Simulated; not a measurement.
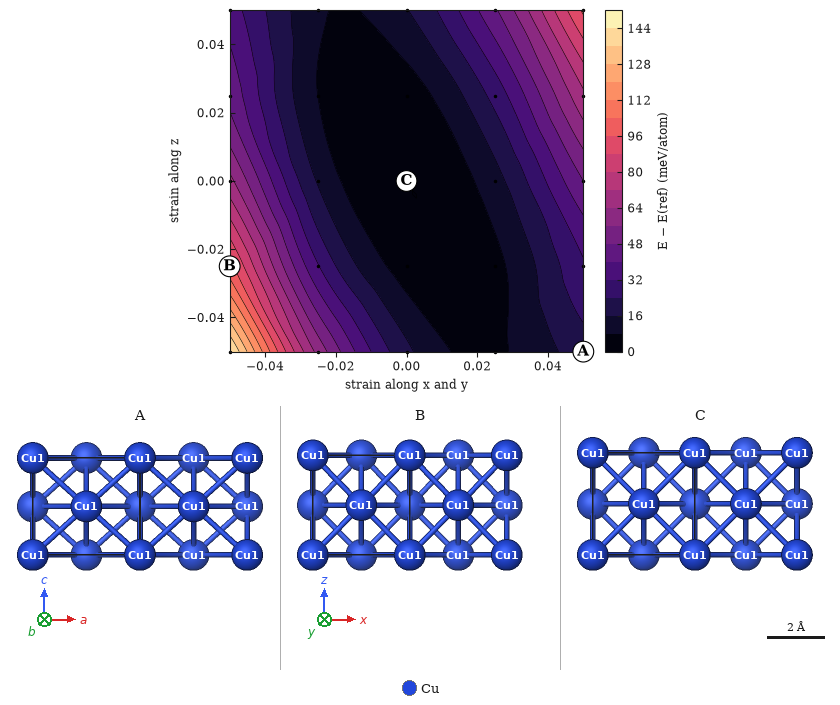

Energy scan for solid Cu (Fm-3m), in which the cell is strained equally along x and y and separately along z, with the atoms kept at their fractional coordinates. x, y and z are the Cartesian axes of the input. The map is interpolated between the computed points (dots). The lettered frames are marked on it. The picture is a ball-and-stick view of the conventional cell (4 times the calculation's cell), repeated 2 × 2 × 1 with one cell outlined, seen along the b axis. Lengths and directions refer to the drawn axes.

Theory: DFT PBE, scalar-relativistic, plane waves, PAW. (plane-wave cutoff 420 eV; k-point mesh 28 × 28 × 28; occupations gaussian; smearing width 0.15 eV; no spin polarisation). Energies (free energies at the smearing named) are counted from the relaxed crystal.

**What does the map show?**

In pairs of (strain along x and y; strain along z): the lowest computed point lies at (0.000, 0.000) (0.0 meV/atom), the highest at (−0.050, −0.050) (145.4 meV/atom). The valley is tilted: raising the in-plane strain is made harder by raising the strain along z. Over the ranges scanned the energy rises more along the first axis, the in-plane strain. The pressure runs from −14.3 GPa at (0.050, 0.050) to 31.9 GPa at (−0.050, −0.050). The frames lie at A (0.050, −0.050): 20.2 meV/atom, B (−0.050, −0.025): 99.1 meV/atom, C (0.000, 0.000): 0.0 meV/atom.

Timing: 24 of the runs behind this (PBE single point) took 2.5 to 20 s of wall time each (median 7.2 s), on 1 to 2 threads of Arm Neoverse V2 or Intel Xeon at 2.5 GHz (Skylake/Cascade Lake). Launch command of the longest: `dft run input.yaml --threads 1 --pin off --max-ram 2560MiB --backend cpu --events-out ev --progress --plain --runs-dir out`. The hosts were shared with other jobs. The program was a development build.
